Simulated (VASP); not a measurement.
In2O3: space group R-3c (No. 167), a = 5.487 Å, b = 5.487 Å, c = 14.510 Å, α = 90.00°, β = 90.00°, γ = 120.00°. Origin: an entry of the Crystallography Open Database, as set up for an electronic-structure calculation. Forms under 0.4 % of the area are left out.

**Which faces does the BFDH rule predict for this crystal?**

The forms computed, by share of the surface:

```tsv
form	faces	d (Å)	share of area (%)
{012}	6	3.975	93.2
{104}	6	2.883	6.4
{006}	2	2.418	0.4
```

The crystal is roughly equant (blocky). Widths along a, b and c stand as 1.00 : 1.00 : 1.19.

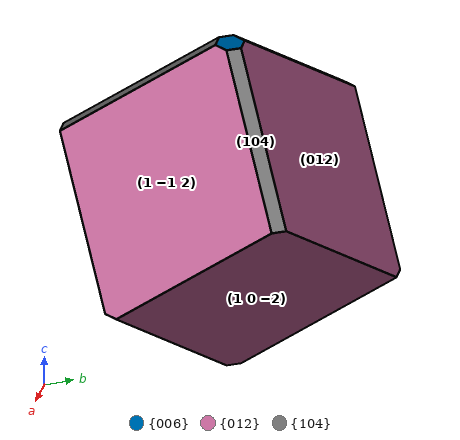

The computed shape, faces indexed. The rule is geometric and ignores bonding and growth conditions.

Run time: the PBE single point behind this (10 atoms in its input) took 2.5 min on one MPI rank of Intel Xeon 6975P-C (Granite Rapids). Command: `mpirun -np 1 vasp_std > vasp.out`. The host was shared, so the time is rough.
